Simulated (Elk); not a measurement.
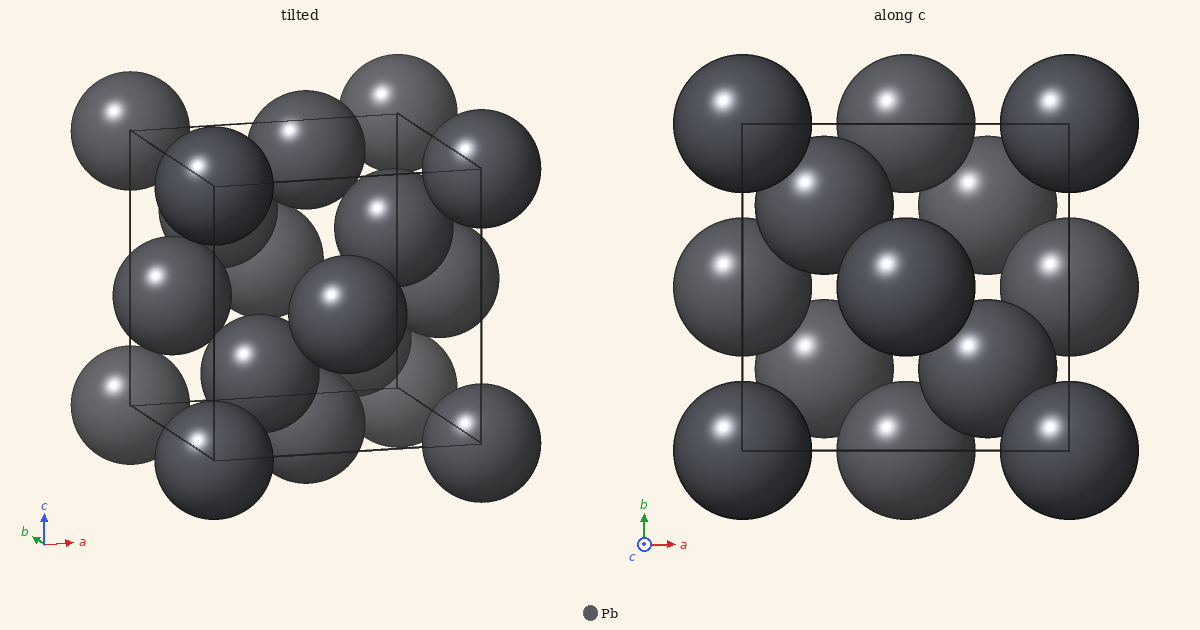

Drawn in the space-filling manner and seen slightly off an axis and along the c axis. Thin lines show the conventional unit cell, with boundary atoms drawn in all their periodic places.

Lattice: a = 6.855 Å, b = 6.855 Å, c = 6.855 Å, α = 90.00°, β = 90.00°, γ = 90.00°.

Q: How many atoms does the box hold, once sharing is allowed for?

A: 8 (lead), counting shared atoms by their share.

Q: What is the Hermann-Mauguin symbol of the space group?

A: Fd-3m (No. 227), with Pb on 8a.

Q: Name the structure type.

A: Diamond.

The model was built from a structure listed in the Materials Project. The cell was then strained or its atoms displaced on purpose. A calculation with Elk used it as input.

Time and hardware: the Elk run behind this (2 atoms in its input) took 41 s of wall time on one thread of Arm Neoverse N1. The command was `OMP_NUM_THREADS=1 elk`. The host was shared with other jobs, which can slow a run.
